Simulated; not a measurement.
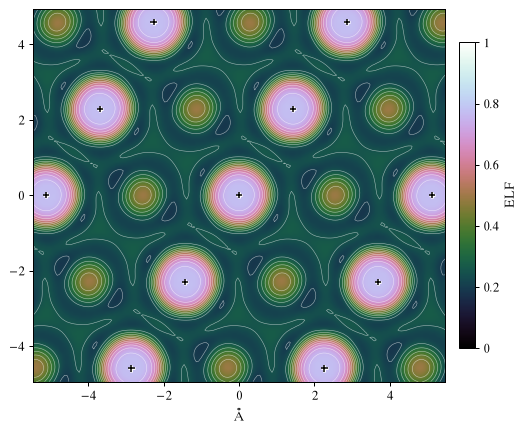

The ELF on a plane through atoms (crosses mark nuclei in the plane).

Theory: DFT r2SCAN, scalar-relativistic, plane waves, PAW.

Candidates:
A. Rh, a = 5.12 Å, b = 5.12 Å, c = 5.41 Å, α = 105.31°, β = 105.31°, γ = 116.26°. Space group P6₃/mmc; a structure from a database of computed crystals, not necessarily the ambient phase; computed without spin polarisation.
B. CoGe, a = 11.61 Å, b = 3.71 Å, c = 4.87 Å, α = 90.00°, β = 99.25°, γ = 90.00°. Space group C2/m; a structure from a database of computed crystals, not necessarily the ambient phase; computed without spin polarisation.

**Which system is this?**

Candidate A: Rh on the (001) plane of the calculation cell, which holds Rh. Rh–Rh (2.70 Å): the ELF is about 0.25 at the midpoint: no shared electron pair shows on this line.

Timing: of two timed runs behind this (r2SCAN single point; inputs of 8 atoms), the shorter took 27 s of wall time and the longer 85 s, on 2 threads of Intel Xeon 6975P-C (Granite Rapids). The hosts were shared, and the program was a development build.
